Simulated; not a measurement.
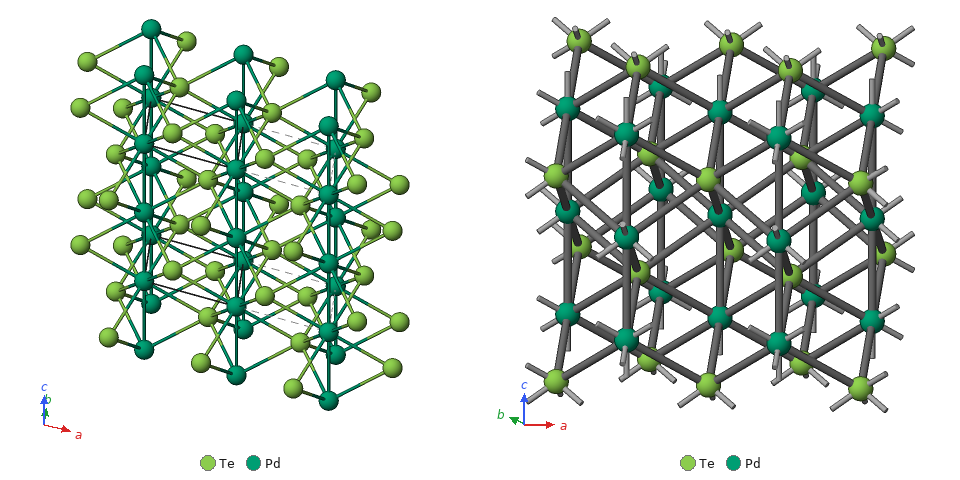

Left: the structure. Right: its underlying net. Nodes are coloured by element. Edges to nodes outside the piece are drawn as stubs.

TePd (space group P6_3/mmc, No. 194). Coordinates: the geometry relaxed with DFT PBE, scalar-relativistic, plane waves, PAW.

Bonds are taken as Pd–Pd below 3.2 Å and Pd–Te below 3.2 Å. Atoms with one bond or none are removed and atoms with two bonds are replaced by edges, until no such atom is left.

The result is a binodal (6,8)-connected, three-periodic net: Te is a 6-connected node; Pd is an 8-connected node, in the ratio 1:1. It is a single net, without interpenetration.

```csv
node,links,point symbol,coordination sequence
Te,6,3³·4⁶·5⁶,6 24 56 96 152
Pd,8,3⁶·4¹²·5⁶·6⁴,8 26 56 98 152
```

Run time: a run of the PBE cell relaxation behind this (4 atoms in its input) took 1.8 min of wall time on one thread of Arm Neoverse V1. The host was shared, and the program was a development build.
